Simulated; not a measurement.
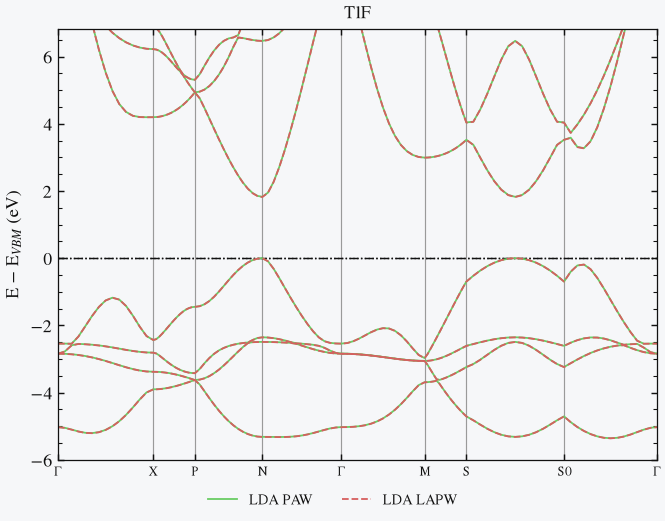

Band structures of TlF, space group I4/mmm (No. 139), 2 atoms in the cell, by two methods on the same cell. Each is counted from its own valence-band top.

What changes from one method to the other?

Answer. The gap hardly changes: LDA PAW gives a gap of 1.83 eV along the path and LDA LAPW gives a gap of 1.82 eV along the path. Over the top 3 filled bands the two differ by 0.00 eV on average.

Settings. LDA PAW: DFT, LDA, PAW with the program's default frozen-core files, scalar-relativistic, no spin polarisation, 10×10×10 k mesh, 420 eV cutoff, Fermi-Dirac smearing of 0.02 eV. LDA LAPW: DFT, LDA, all-electron LAPW, scalar-relativistic, no spin polarisation, 10×10×10 k mesh.

Spin-orbit coupling is left out, which matters for Tl.

Run times: of two timed runs behind this (inputs of 2 atoms), the shorter needed 16 s of wall time and the longer 46 s, on one thread of Arm Neoverse V2. The hosts were shared, so the times are rough. The program was a development build.
